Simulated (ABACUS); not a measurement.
SnTe: geometry relaxation (part 3 of 3)

SnTe (2 atoms in the cell); Kohn-Sham DFT of a periodic cell, PBE, SG15 ONCV 1.2 PBE, no spin polarisation (ABACUS 3.10.1); cutoff 1360.57 eV, 6×6×6 k-mesh, fermi-dirac of 0.05 eV. The structure derives from an entry of the Crystallography Open Database.

Geometry of the input (Å; fractional positions):
```
0.0000  3.1509  3.1509
3.1509  0.0000  3.1509
3.1509  3.1509  0.0000
Te 0.5000  0.5000  0.5000
Sn 0.0000  0.0000  0.0000
```

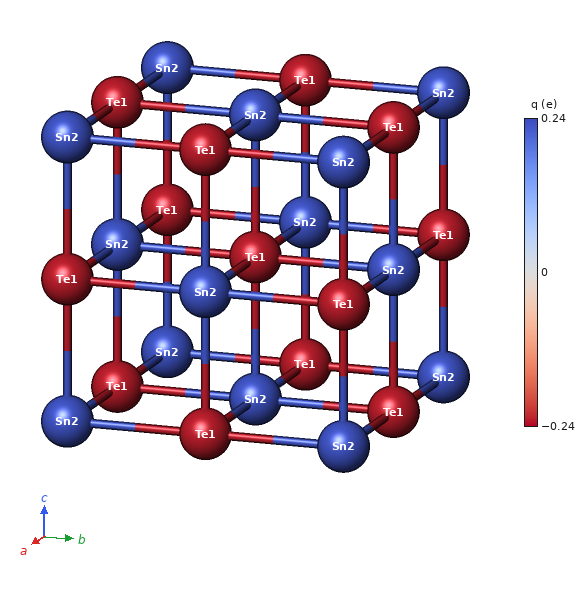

Mulliken charges, as the colour of each atom (ball-and-stick view of the cell 4 times as large as that of the calculation, set on its symmetry axes, seen slightly off an axis; atoms are numbered from 1 in the order of the input). By element: Te −0.23 and Sn +0.23 e.

### Summary

```tsv
quantity	value
outcome	converged
space group (tolerance 0.01 Å)	Fm-3m (225)
electrons treated	30
free energy	−4019.9161 eV
Fermi energy	10.017 eV
gap on the k-point mesh	0.14 eV
pressure	0.01 GPa
final volume	67.13 Å³
largest force (length of the vector) at the end	under 0.001 eV/Å
final cell	a = 4.562 Å, b = 4.562 Å, c = 4.562 Å, α = 60.00°, β = 60.00°, γ = 60.00°
```

### Notes

Points of doubt noted for this run: home made orbitals.

Hardware: 4 MPI ranks of Intel Xeon Platinum 8488C (Sapphire Rapids). The host was shared with other jobs.
